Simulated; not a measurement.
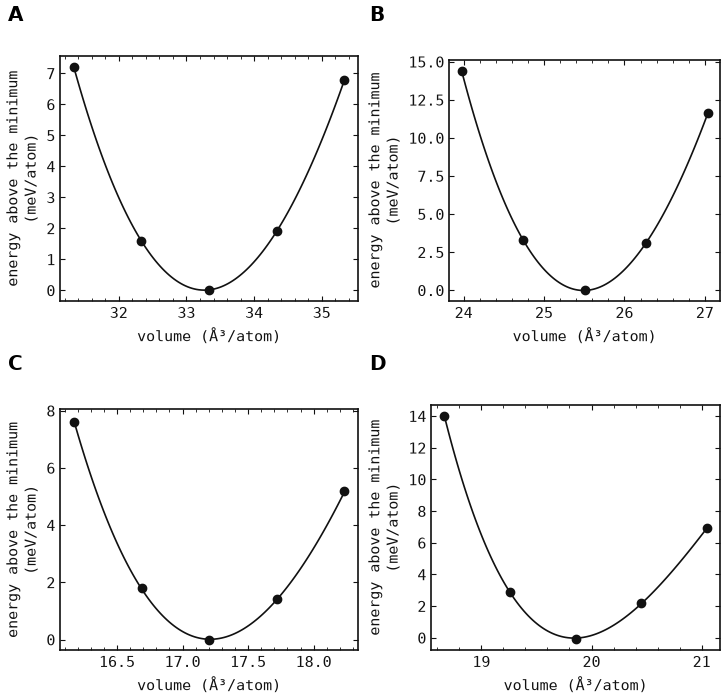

Each panel shows the energy above the minimum against volume for one of these solids: Ba₂N, R-3m (No. 166); In, I4/mmm (No. 139); PtSe₂, P-3m1 (No. 164); SnO, P4/nmm (No. 129).

Calculation: third-order Birch-Murnaghan fit to density functional energies at scaled volumes of the given relaxed cell, shape and atoms relaxed at each volume; energies count from the fitted minimum; plane waves with PAW datasets, Γ-centred k mesh. Level: PBEsol, no spin polarisation.

**Which panel belongs to which solid?**

A is Ba₂N (energy above the minimum from 0.0 meV/atom to 7.2 meV/atom, V0 33.26 Å³/atom, B0 18.7 GPa); B is In (energy above the minimum from 0.0 meV/atom to 14.4 meV/atom, V0 25.49 Å³/atom, B0 45 GPa); C is SnO (energy above the minimum from 0.0 meV/atom to 7.6 meV/atom, V0 17.21 Å³/atom, B0 32.3 GPa); D is PtSe₂ (energy above the minimum from −0.1 meV/atom to 14.0 meV/atom, V0 19.84 Å³/atom, B0 45.3 GPa).

For Ba₂N, limits of the calculation: no spin polarisation, a magnetic state may lie lower.

For PtSe₂, limits of the calculation: pressure derivative unusual.

For SnO, limits of the calculation: a crossing between the sampled k points may be missed; pressure derivative unusual.

Wall times, where recorded: PBEsol fixed-volume relaxation (16 runs), 10 s to 2.4 min each; PBEsol cell relaxation (4 runs), 58 s to 2.6 min each. They ran on one thread of various Arm Neoverse and Intel Xeon processors. This isn't a like-for-like benchmark. The hosts were shared, so the times are rough. The program was a development build.
